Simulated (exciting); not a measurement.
## A series of single points on AgI

System: AgI (Fm-3m, 2 atoms in the cell).
Method: Kohn-Sham DFT of a periodic cell, PBE, all-electron LAPW+lo, shipped species files, no spin polarisation (exciting sodium).

The 7 runs differ only in the geometry, by an even scaling of the cell at fixed fractional positions. The structure derives from a Materials Project entry.

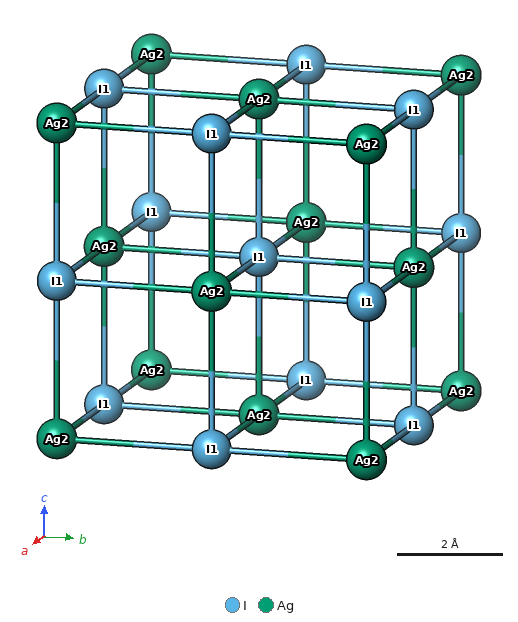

Figure 1. The structure of run 4 (ball-and-stick view of the cell 4 times as large as that of the calculation, set on its symmetry axes, seen slightly off an axis; atoms are numbered from 1 in the order of the input).

### Input of run 4
```
<input>
  <title>AgI</title>
  <structure speciespath="./" tshift="false">
    <crystal scale="1">
      <basevect>0.000000000000 5.828860231408 5.828860231408</basevect>
      <basevect>5.828860231408 0.000000000000 5.828860231408</basevect>
      <basevect>5.828860231408 5.828860231408 0.000000000000</basevect>
    </crystal>
    <species speciesfile="I.xml" rmt="2.3">
      <atom coord="0.500000000000 0.500000000000 0.500000000000"/>
    </species>
    <species speciesfile="Ag.xml" rmt="2.3">
      <atom coord="0.000000000000 0.000000000000 0.000000000000"/>
    </species>
  </structure>
  <groundstate do="fromscratch" ngridk="8 8 8" rgkmax="9" gmaxvr="14" lmaxapw="10" lmaxmat="10" lmaxvr="8" xctype="GGA_PBE" stype="Fermi Dirac" swidth="0.00183747" nempty="14" ValenceRelativity="iora*" epsengy="1e-05" epspot="1e-05" maxscl="60" tforce="true" outputlevel="normal"/>
</input>
```

Command:
```bash
OMP_NUM_THREADS=1 exciting_smp
```

Lattice vectors (Å) and fractional positions of run 4:
```
   0.000000    3.084500    3.084500
   3.084500    0.000000    3.084500
   3.084500    3.084500    0.000000
I   0.500000  0.500000  0.500000
Ag  0.000000  0.000000  0.000000
```

Run 5 has the same physical settings and fractional positions; its lattice vectors (Å) are:
```
   0.000000    3.104928    3.104928
   3.104928    0.000000    3.104928
   3.104928    3.104928    0.000000
```

### Results, with one run withheld

```csv
run,volume per atom (Å³),"free energy per atom, from the lowest run given (meV)",gap on the mesh (eV)
1,27.586,11.16,0.56
2,28.173,4.62,0.62
3,28.759,0.91,0.68
4,29.346,0.00,0.73
5,29.933,?,?
6,30.520,5.87,0.83
7,31.107,11.65,0.87
```

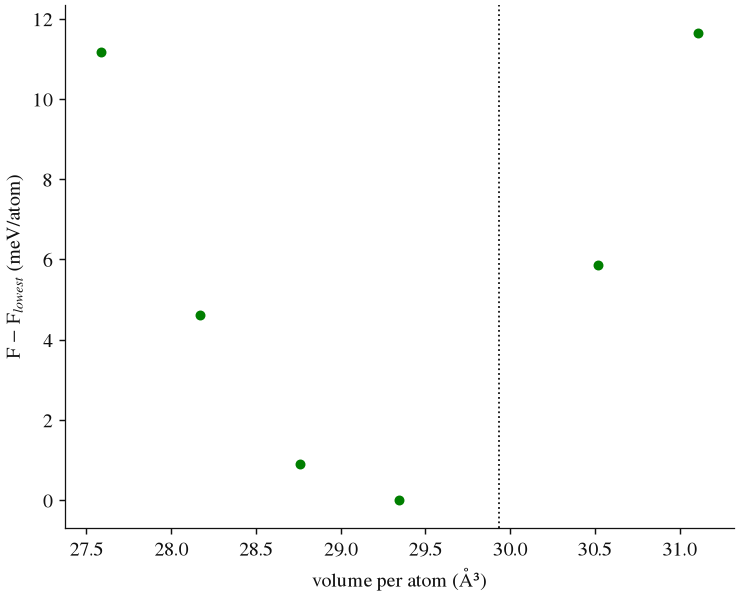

Figure 2. Free energy per atom of the runs given; the dotted line marks run 5.

What should run 5 give?

A cubic polynomial in V^(−2/3) (the Birch–Murnaghan form), fitted to the 6 runs given, misses them by at most 0.12 meV per atom. With x = V^(−2/3) − 0.10545 Å⁻², it reads F = 0.071682 + 91.118 x + 6.4132e+05 x² + 1.1056e+06 x³ (meV per atom). At run 5 it gives 1.81 meV per atom, and the run itself gives 1.82. The fit has its minimum at 29.233 Å³ per atom, where V d²F/dV² gives 34.7 GPa: the bulk modulus at this level, since symmetry fixes the shape and the positions. The gap on the mesh goes, without turning, from 0.56 eV in run 1 to 0.87 eV in run 7; run 5 has 0.78 eV. These are gaps of this functional on this mesh, which can miss the band edges; they aren't the measured gap.

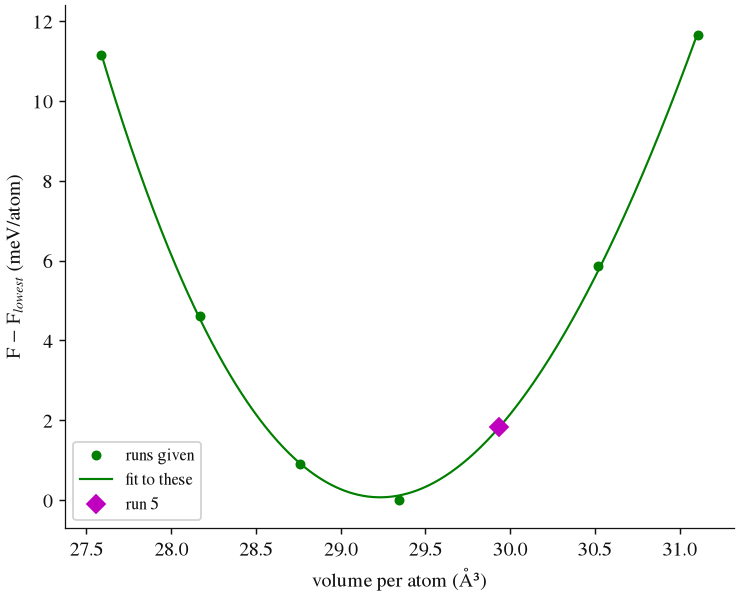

Figure 3. The fit and the withheld run.

### Some lines of the output (run 5)
```
[...]
 DOS at Fermi energy (states/Ha/cell)       :         0.01364361
 Absolute change in total energy   (target) :  0.612249E-03  ( 0.100000E-04)
 Total energy                               :    -12436.38731130
 Fermi energy                               :         0.16524318
 DOS at Fermi energy (states/Ha/cell)       :         0.01364367
 Absolute change in total energy   (target) :  0.157899E-03  ( 0.100000E-04)
 Total energy                               :    -12436.38731661
 Fermi energy                               :         0.16524317
 DOS at Fermi energy (states/Ha/cell)       :         0.01364369
 Absolute change in total energy   (target) :  0.531495E-05  ( 0.100000E-04)
 Total energy                               :    -12436.38731575
 DOS at Fermi energy (states/Ha/cell)       :         0.01364368
 Absolute change in total energy   (target) :  0.863351E-06  ( 0.100000E-04)
 Total energy                               :    -12436.38731497
```

Wall times with 2 atoms in the input: PBE single point, 99 s; PBE equation of state (6 runs), 90 s to 1.9 min each. They ran on one thread of Arm Neoverse V2. Each time covers all that its run computed. The hosts were shared with other jobs, which can slow a run.
